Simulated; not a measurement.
Molecular dynamics of Cs4PbBr6 (part 1 of 2)

The run: molecular dynamics of Cs4PbBr6 (P1, 22 atoms in the cell). Method and program: DFT PBE, scalar-relativistic, plane waves, PAW, no spin polarisation.

The structure derives from an entry of the Crystallography Open Database. It belongs to a series of runs on one base structure; here: dynamics from the last frame of the run before.

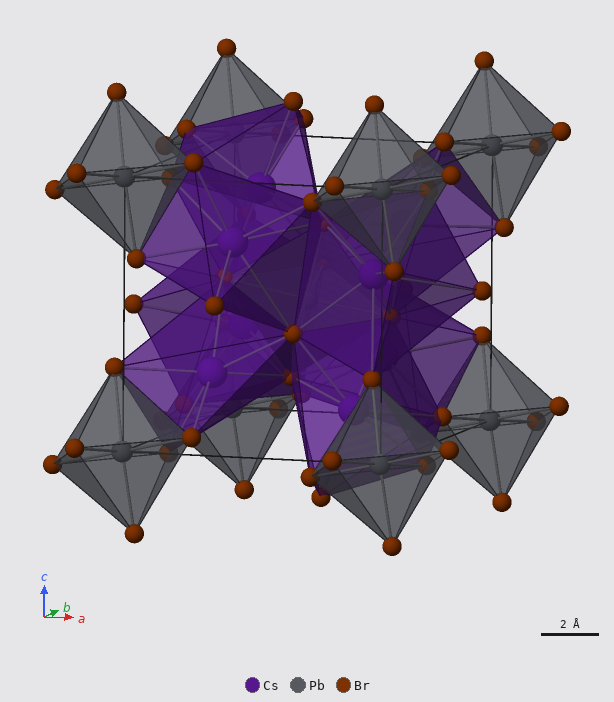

Figure 1. The input geometry (polyhedral view of the cell of the calculation, seen slightly off an axis; polyhedra are completed across the faces of the cell).

Summary:

| quantity | value |
| --- | --- |
| outcome | finished |
| mean temperature over the second half | 460 K |
| trajectory | 400 steps, 1800 fs |
| ensemble | nve |
| temperature in the input | 800.0 K |
| time step | 4.5 fs |
| space group of the start (tolerance 0.01 Å) | P1 (1) |
| electrons treated | 184 |
| potential energy (free energy of the electrons) (last step) | −102611.4550 eV |
| Fermi energy (last step) | 3.847 eV |
| largest force (length of the vector) (last step) | 0.827 eV/Å |
| hardware | 2 threads of Intel Xeon (Granite Rapids), 12 GiB of memory available, shared host |
| wall time | 8.6 min (CPU time 17 min) |
| peak memory | 0.98 GiB |

Spin–orbit coupling is left out, which matters for Pb. The k-point mesh may be coarse for a cell of this size, so the results may not be converged.

The input:
```yaml
crystal:
  lattice:
    - [6.93365, 4.003145, 5.831067]
    - [-6.93365, 4.003145, 5.831067]
    - [0.0, -8.006289, 5.831067]
  atoms:
    - { symbol: Cs, position: [0.64137151, 0.85979085, 0.23975062] }
    - { symbol: Cs, position: [0.2541995, 0.63920058, 0.86924588] }
    - { symbol: Cs, position: [0.85856051, 0.256336, 0.64319285] }
    - { symbol: Cs, position: [0.36234207, 0.13533686, 0.75720565] }
    - { symbol: Cs, position: [0.74216935, 0.35649751, 0.12936531] }
    - { symbol: Cs, position: [0.14375883, 0.75363385, 0.349672] }
    - { symbol: Cs, position: [0.23740309, 0.24919987, 0.25841022] }
    - { symbol: Cs, position: [0.76801934, 0.75037617, 0.73916214] }
    - { symbol: Pb, position: [-0.0028314, 0.00034225, 6.241e-05] }
    - { symbol: Pb, position: [0.49684309, 0.50054244, 0.4984546] }
    - { symbol: Br, position: [0.05108847, 0.29731469, 0.95014213] }
    - { symbol: Br, position: [0.93707096, 0.06532259, 0.2934082] }
    - { symbol: Br, position: [0.28814186, 0.94750651, 0.07254327] }
    - { symbol: Br, position: [0.56989517, 0.20776922, 0.42211889] }
    - { symbol: Br, position: [0.20750092, 0.42661403, 0.57209271] }
    - { symbol: Br, position: [0.41464905, 0.55544871, 0.20414065] }
    - { symbol: Br, position: [0.93943806, 0.70104031, 0.05736637] }
    - { symbol: Br, position: [0.07035436, 0.94484286, 0.713794] }
    - { symbol: Br, position: [0.70533359, 0.05289715, 0.9309007] }
    - { symbol: Br, position: [0.43866123, 0.79401171, 0.58304522] }
    - { symbol: Br, position: [0.79510892, 0.570272, 0.43610365] }
    - { symbol: Br, position: [0.58527167, 0.43404786, 0.79146835] }
basis:
  ecutwfc: 420.0
kpoints:
  mp_grid: { grid: [1, 1, 1] }
hamiltonian:
  xc: pbe
scf:
  occupations: { method: fermi_dirac, width: 0.05 }
  lower_state_search: "off"
md:
  timestep: 4.5
  n_steps: 400
  ensemble: nve
  temperature: 800.0
  initial_velocities: maxwell_boltzmann
  seed: 486062
```

Command:
```bash
dft run input.yaml --threads 2 --pin off --max-ram 5120MiB --backend cpu --events-out ev --progress --plain --runs-dir out
```

Output:
```
Warning: md: disabling space-group detection — thermal motion breaks the input geometry's symmetry, so no spatial operation reduces the k-mesh or symmetrises the density; time reversal is kept, so that k and −k are solved as one point where they differ and the mesh holds both, and exact exchange and, on two spinor components, a DFT+U term hold to it where the run has them: on two components no moment then forms, and a state that bears one, which a typed moment (crystal.atoms[].spin; refused beside efield: under a hybrid functional) reaches, can lie lower, under hf by electronvolts; crystal.symmetry.detect: false (a key that needs symmetry detection or time reversal refuses this as the deck is read) with time_reversal: false beside it drops time reversal too
Engine: dft, x86_64-unknown-linux-gnu
Pseudopotentials: kind: paw
Pseudopotential: Cs, paw, valence charge 9, recommended cutoff 420 eV (normal), Cs.paw
Pseudopotential: Pb, paw, valence charge 14, recommended cutoff 420 eV (normal), Pb.paw
Pseudopotential: Br, paw, valence charge 7, recommended cutoff 420 eV (normal), Br.paw
Functional definition: PBE
  parameter kappa = 0.804
  parameter beta = 0.06672455060314922
  exchange = pbe_x(kappa = kappa, mu = beta*pi^2/3)
  correlation = pbe_c(beta = beta)
Crystal: 22 atoms, lattice volume = 971.097 Å³
Basis set: ecut = 420 eV, 18973 PW (Γ), exchange–correlation on 144×144×144 points (8 copies of the dense FFT grid, shifted against one another)
Bands: 114, of which v1, the nominal top of the filled ones, is band 92 counted from 1 (91 counted from 0)
Symmetry: 1 space group operations
k-points: 1
Non-local potential: Cs, projectors of the file, l = 0: 3, l = 1: 2, l = 2: 2, l = 3: 2
Non-local potential: Pb, projectors of the file, l = 0: 2, l = 1: 2, l = 2: 2, l = 3: 2
Non-local potential: Br, projectors of the file, l = 0: 2, l = 1: 2, l = 2: 2
PAW form: soft (Blöchl's): semilocal exchange-correlation on the pseudo side does not see the compensation charge
PAW one-centre angular grid: Cs, 194 points (default); XC on 64 Gauss nodes
PAW one-centre angular grid: Pb, 590 points (default); XC on 64 Gauss nodes
PAW one-centre angular grid: Br, 110 points (default); XC on 64 Gauss nodes
Initial density: superposition of atomic densities (neutral atoms: chi_scale 0, normalization atom), corrected by the library's trained network
Initial wavefunctions: pseudopotential atomic-orbital guess
Functional: x = pbe(κ = 0.804, μ = 0.2195149727645171), c = pbe(β = 0.06672455060314922)
SCF iter   1: F=—  HF=-102612.379470 eV  |F-HF|=—  |Δ(HF+E_count)|=         —  Δρ=9.83e-4  dr2=1.26e-2  ethr=1.77e-3  ⟨swp⟩=11.0  Hψ=636  notcnv=0  defer=2
preconditioner: auto → Resta (q_TF=auto, 2.068 Å⁻¹)  ε∞=2.7  [insulator: Δε(μ)=3.891 eV  Ē_g=11.681 eV  σ=0.050 eV  W_gap=1.00  n_scr=146 (ndim 8)  ℏωp=15.4 eV  f_vac=0.104  D(μ)=0.00/eV (n_scr^D=0)  ε∞_Penn≈2.7]
SCF iter   2: F=—  HF=-102612.382495 eV  |F-HF|=—  |Δ(HF+E_count)|=   3.03e-3  Δρ=4.86e-4  dr2=2.95e-3  ethr=6.87e-6  ⟨swp⟩=2.0  Hψ=224  notcnv=0  defer=7
SCF iter   3: F=—  HF=-102612.383286 eV  |F-HF|=—  |Δ(HF+E_count)|=   7.91e-4  Δρ=1.56e-4  dr2=3.96e-4  ethr=1.61e-6  ⟨swp⟩=2.0  Hψ=183  notcnv=0  defer=7
SCF iter   4: F=—  HF=-102612.383363 eV  |F-HF|=—  |Δ(HF+E_count)|=   7.63e-5  Δρ=5.44e-5  dr2=6.19e-5  ethr=2.15e-7  ⟨swp⟩=2.0  Hψ=183  notcnv=0  defer=7
SCF iter   5: F=—  HF=-102612.383358 eV  |F-HF|=—  |Δ(HF+E_count)|=   4.88e-6  Δρ=1.11e-5  dr2=1.48e-6  ethr=3.36e-8  ⟨swp⟩=2.0  Hψ=183  notcnv=0  defer=7
SCF iter   6: F=—  HF=-102612.383954 eV  |F-HF|=—  |Δ(HF+E_count)|=   5.96e-4  Δρ=3.91e-6  dr2=2.15e-7  ethr=8.02e-10  ⟨swp⟩=2.0  Hψ=183  notcnv=0  defer=7
SCF iter   7: F=—  HF=-102612.383954 eV  |F-HF|=—  |Δ(HF+E_count)|=   5.09e-8  Δρ=1.27e-6  dr2=2.55e-8  ethr=1.17e-10  ⟨swp⟩=2.0  Hψ=183  notcnv=0  defer=7
SCF iter   8: F=-102612.383954 eV  HF=-102612.383954 eV  |F-HF|=7.13e-10  |Δ(HF+E_count)|=   9.04e-9  Δρ=2.03e-7  dr2=7.64e-10  ethr=1.20e-11  ⟨swp⟩=4.0  Hψ=381  notcnv=0
SCF 1 converged in 8 iterations: F = -102612.383954 eV  dr2 = 7.64e-10
  greatest PAW one-centre occupation: 0.982 electrons in one spin orbital (limit 2), on the Pb atom at site 8 (counted from 0), in its partial waves of l = 2
md step     0: t =     0.00 fs  T =   800.0 K  F+E_penalty+E_count = -102612.38395383 eV  E_kin = 2.171568 eV  conserved = -102610.21238584 eV  (8 SCF iters)
Initial density: handed on by an earlier stage of this run
Initial wavefunctions: those handed on with the density
iter 1 solved again at ethr=3.21e-6 eV; its pass at ethr=3.10e-3 eV (dr2=5.91e-3 eV) is discarded
SCF iter   1: F=—  HF=-102612.380223 eV  |F-HF|=—  |Δ(HF+E_count)|=         —  Δρ=5.79e-4  dr2=5.96e-3  ethr=3.21e-6  ⟨swp⟩=5.0  Hψ=692  notcnv=0
preconditioner: auto → Resta (q_TF=auto, 2.068 Å⁻¹)  ε∞=2.7  [insulator: Δε(μ)=3.881 eV  Ē_g=11.684 eV  σ=0.050 eV  W_gap=1.00  n_scr=146 (ndim 8)  ℏωp=15.4 eV  f_vac=0.104  D(μ)=0.00/eV (n_scr^D=0)  ε∞_Penn≈2.7]
SCF iter   2: F=—  HF=-102612.378783 eV  |F-HF|=—  |Δ(HF+E_count)|=   1.44e-3  Δρ=2.63e-4  dr2=9.60e-4  ethr=3.21e-6  ⟨swp⟩=2.0  Hψ=170  notcnv=0
SCF iter   3: F=—  HF=-102612.378632 eV  |F-HF|=—  |Δ(HF+E_count)|=   1.52e-4  Δρ=6.42e-5  dr2=5.76e-5  ethr=5.22e-7  ⟨swp⟩=2.0  Hψ=176  notcnv=0
SCF iter   4: F=—  HF=-102612.378580 eV  |F-HF|=—  |Δ(HF+E_count)|=   5.13e-5  Δρ=1.43e-5  dr2=3.30e-6  ethr=3.13e-8  ⟨swp⟩=2.0  Hψ=192  notcnv=0
SCF iter   5: F=—  HF=-102612.379166 eV  |F-HF|=—  |Δ(HF+E_count)|=   5.86e-4  Δρ=4.14e-6  dr2=2.32e-7  ethr=1.80e-9  ⟨swp⟩=2.0  Hψ=197  notcnv=0
SCF iter   6: F=-102612.379166 eV  HF=-102612.379166 eV  |F-HF|=9.33e-9  |Δ(HF+E_count)|=   2.64e-7  Δρ=9.35e-7  dr2=1.60e-8  ethr=1.20e-11  ⟨swp⟩=5.0  Hψ=478  notcnv=0
SCF 2 converged in 6 iterations: F = -102612.379166 eV  dr2 = 1.60e-8
md step     1: t =     4.50 fs  T =   798.2 K  F+E_penalty+E_count = -102612.37916627 eV  E_kin = 2.166801 eV  conserved = -102610.21236499 eV  (6 SCF iters)
[... from here on the SCF iterations and repeated set-up lines of each step are left out, up to the last step ...]
SCF 3 converged in 6 iterations: F = -102612.364609 eV  dr2 = 1.68e-8
md step     2: t =     9.00 fs  T =   792.9 K  F+E_penalty+E_count = -102612.36460881 eV  E_kin = 2.152272 eV  conserved = -102610.21233692 eV  (6 SCF iters)
md step     3: t =    13.50 fs  T =   784.1 K  F+E_penalty+E_count = -102612.34071538 eV  E_kin = 2.128413 eV  conserved = -102610.21230233 eV  (6 SCF iters)
md step     4: t =    18.00 fs  T =   772.1 K  F+E_penalty+E_count = -102612.30803715 eV  E_kin = 2.095775 eV  conserved = -102610.21226188 eV  (6 SCF iters)
md step     5: t =    22.50 fs  T =   757.1 K  F+E_penalty+E_count = -102612.26723053 eV  E_kin = 2.055014 eV  conserved = -102610.21221615 eV  (3 SCF iters)
md step     6: t =    27.00 fs  T =   739.3 K  F+E_penalty+E_count = -102612.21904225 eV  E_kin = 2.006876 eV  conserved = -102610.21216674 eV  (3 SCF iters)
md step     7: t =    31.50 fs  T =   719.2 K  F+E_penalty+E_count = -102612.16429218 eV  E_kin = 1.952177 eV  conserved = -102610.21211514 eV  (2 SCF iters)
md step     8: t =    36.00 fs  T =   696.9 K  F+E_penalty+E_count = -102612.10385431 eV  E_kin = 1.891793 eV  conserved = -102610.21206175 eV  (3 SCF iters)
md step     9: t =    40.50 fs  T =   672.9 K  F+E_penalty+E_count = -102612.03863694 eV  E_kin = 1.826630 eV  conserved = -102610.21200713 eV  (2 SCF iters)
md step    10: t =    45.00 fs  T =   647.5 K  F+E_penalty+E_count = -102611.96956290 eV  E_kin = 1.757610 eV  conserved = -102610.21195324 eV  (6 SCF iters)
md step    11: t =    49.50 fs  T =   621.0 K  F+E_penalty+E_count = -102611.89755093 eV  E_kin = 1.685650 eV  conserved = -102610.21190119 eV  (3 SCF iters)
md step    12: t =    54.00 fs  T =   593.7 K  F+E_penalty+E_count = -102611.82349904 eV  E_kin = 1.611647 eV  conserved = -102610.21185169 eV  (3 SCF iters)
md step    13: t =    58.50 fs  T =   566.0 K  F+E_penalty+E_count = -102611.74827135 eV  E_kin = 1.536466 eV  conserved = -102610.21180535 eV  (2 SCF iters)
md step    14: t =    63.00 fs  T =   538.2 K  F+E_penalty+E_count = -102611.67268874 eV  E_kin = 1.460927 eV  conserved = -102610.21176189 eV  (3 SCF iters)
md step    15: t =    67.50 fs  T =   510.5 K  F+E_penalty+E_count = -102611.59752452 eV  E_kin = 1.385803 eV  conserved = -102610.21172132 eV  (2 SCF iters)
md step    16: t =    72.00 fs  T =   483.3 K  F+E_penalty+E_count = -102611.52350507 eV  E_kin = 1.311822 eV  conserved = -102610.21168329 eV  (3 SCF iters)
md step    17: t =    76.50 fs  T =   456.7 K  F+E_penalty+E_count = -102611.45131496 eV  E_kin = 1.239667 eV  conserved = -102610.21164770 eV  (2 SCF iters)
md step    18: t =    81.00 fs  T =   431.0 K  F+E_penalty+E_count = -102611.38160535 eV  E_kin = 1.169992 eV  conserved = -102610.21161342 eV  (3 SCF iters)
md step    19: t =    85.50 fs  T =   406.5 K  F+E_penalty+E_count = -102611.31500363 eV  E_kin = 1.103425 eV  conserved = -102610.21157873 eV  (2 SCF iters)
md step    20: t =    90.00 fs  T =   383.3 K  F+E_penalty+E_count = -102611.25212171 eV  E_kin = 1.040578 eV  conserved = -102610.21154389 eV  (6 SCF iters)
md step    21: t =    94.50 fs  T =   361.8 K  F+E_penalty+E_count = -102611.19355993 eV  E_kin = 0.982050 eV  conserved = -102610.21150954 eV  (3 SCF iters)
md step    22: t =    99.00 fs  T =   342.0 K  F+E_penalty+E_count = -102611.13990353 eV  E_kin = 0.928427 eV  conserved = -102610.21147642 eV  (3 SCF iters)
md step    23: t =   103.50 fs  T =   324.3 K  F+E_penalty+E_count = -102611.09171043 eV  E_kin = 0.880265 eV  conserved = -102610.21144586 eV  (3 SCF iters)
md step    24: t =   108.00 fs  T =   308.7 K  F+E_penalty+E_count = -102611.04949007 eV  E_kin = 0.838071 eV  conserved = -102610.21141928 eV  (2 SCF iters)
md step    25: t =   112.50 fs  T =   295.6 K  F+E_penalty+E_count = -102611.01367544 eV  E_kin = 0.802276 eV  conserved = -102610.21139902 eV  (3 SCF iters)
md step    26: t =   117.00 fs  T =   284.8 K  F+E_penalty+E_count = -102610.98459189 eV  E_kin = 0.773204 eV  conserved = -102610.21138743 eV  (2 SCF iters)
md step    27: t =   121.50 fs  T =   276.7 K  F+E_penalty+E_count = -102610.96242787 eV  E_kin = 0.751042 eV  conserved = -102610.21138587 eV  (3 SCF iters)
md step    28: t =   126.00 fs  T =   271.1 K  F+E_penalty+E_count = -102610.94721247 eV  E_kin = 0.735818 eV  conserved = -102610.21139458 eV  (2 SCF iters)
md step    29: t =   130.50 fs  T =   268.0 K  F+E_penalty+E_count = -102610.93880407 eV  E_kin = 0.727390 eV  conserved = -102610.21141373 eV  (3 SCF iters)
md step    30: t =   135.00 fs  T =   267.3 K  F+E_penalty+E_count = -102610.93689211 eV  E_kin = 0.725449 eV  conserved = -102610.21144264 eV  (6 SCF iters)
md step    31: t =   139.50 fs  T =   268.8 K  F+E_penalty+E_count = -102610.94101121 eV  E_kin = 0.729532 eV  conserved = -102610.21147950 eV  (3 SCF iters)
md step    32: t =   144.00 fs  T =   272.3 K  F+E_penalty+E_count = -102610.95056524 eV  E_kin = 0.739043 eV  conserved = -102610.21152271 eV  (2 SCF iters)
md step    33: t =   148.50 fs  T =   277.5 K  F+E_penalty+E_count = -102610.96485744 eV  E_kin = 0.753287 eV  conserved = -102610.21157029 eV  (3 SCF iters)
md step    34: t =   153.00 fs  T =   284.2 K  F+E_penalty+E_count = -102610.98312192 eV  E_kin = 0.771502 eV  conserved = -102610.21161977 eV  (2 SCF iters)
md step    35: t =   157.50 fs  T =   292.1 K  F+E_penalty+E_count = -102611.00455375 eV  E_kin = 0.792884 eV  conserved = -102610.21166966 eV  (3 SCF iters)
md step    36: t =   162.00 fs  T =   300.8 K  F+E_penalty+E_count = -102611.02833546 eV  E_kin = 0.816616 eV  conserved = -102610.21171911 eV  (2 SCF iters)
md step    37: t =   166.50 fs  T =   310.2 K  F+E_penalty+E_count = -102611.05365952 eV  E_kin = 0.841893 eV  conserved = -102610.21176690 eV  (3 SCF iters)
md step    38: t =   171.00 fs  T =   319.7 K  F+E_penalty+E_count = -102611.07974790 eV  E_kin = 0.867936 eV  conserved = -102610.21181165 eV  (2 SCF iters)
md step    39: t =   175.50 fs  T =   329.4 K  F+E_penalty+E_count = -102611.10587006 eV  E_kin = 0.894018 eV  conserved = -102610.21185232 eV  (2 SCF iters)
md step    40: t =   180.00 fs  T =   338.7 K  F+E_penalty+E_count = -102611.13136063 eV  E_kin = 0.919473 eV  conserved = -102610.21188784 eV  (6 SCF iters)
md step    41: t =   184.50 fs  T =   347.7 K  F+E_penalty+E_count = -102611.15563721 eV  E_kin = 0.943720 eV  conserved = -102610.21191711 eV  (3 SCF iters)
md step    42: t =   189.00 fs  T =   356.0 K  F+E_penalty+E_count = -102611.17821792 eV  E_kin = 0.966278 eV  conserved = -102610.21193944 eV  (3 SCF iters)
md step    43: t =   193.50 fs  T =   363.5 K  F+E_penalty+E_count = -102611.19873725 eV  E_kin = 0.986783 eV  conserved = -102610.21195397 eV  (3 SCF iters)
md step    44: t =   198.00 fs  T =   370.2 K  F+E_penalty+E_count = -102611.21695798 eV  E_kin = 1.004998 eV  conserved = -102610.21195970 eV  (2 SCF iters)
md step    45: t =   202.50 fs  T =   376.1 K  F+E_penalty+E_count = -102611.23277758 eV  E_kin = 1.020821 eV  conserved = -102610.21195703 eV  (3 SCF iters)
md step    46: t =   207.00 fs  T =   381.0 K  F+E_penalty+E_count = -102611.24622720 eV  E_kin = 1.034280 eV  conserved = -102610.21194729 eV  (2 SCF iters)
md step    47: t =   211.50 fs  T =   385.2 K  F+E_penalty+E_count = -102611.25746277 eV  E_kin = 1.045532 eV  conserved = -102610.21193115 eV  (3 SCF iters)
md step    48: t =   216.00 fs  T =   388.6 K  F+E_penalty+E_count = -102611.26674848 eV  E_kin = 1.054839 eV  conserved = -102610.21190928 eV  (2 SCF iters)
md step    49: t =   220.50 fs  T =   391.4 K  F+E_penalty+E_count = -102611.27443425 eV  E_kin = 1.062551 eV  conserved = -102610.21188346 eV  (2 SCF iters)
md step    50: t =   225.00 fs  T =   393.8 K  F+E_penalty+E_count = -102611.28092892 eV  E_kin = 1.069073 eV  conserved = -102610.21185635 eV  (6 SCF iters)
md step    51: t =   229.50 fs  T =   396.0 K  F+E_penalty+E_count = -102611.28667159 eV  E_kin = 1.074842 eV  conserved = -102610.21182953 eV  (3 SCF iters)
md step    52: t =   234.00 fs  T =   398.0 K  F+E_penalty+E_count = -102611.29210282 eV  E_kin = 1.080299 eV  conserved = -102610.21180431 eV  (3 SCF iters)
```
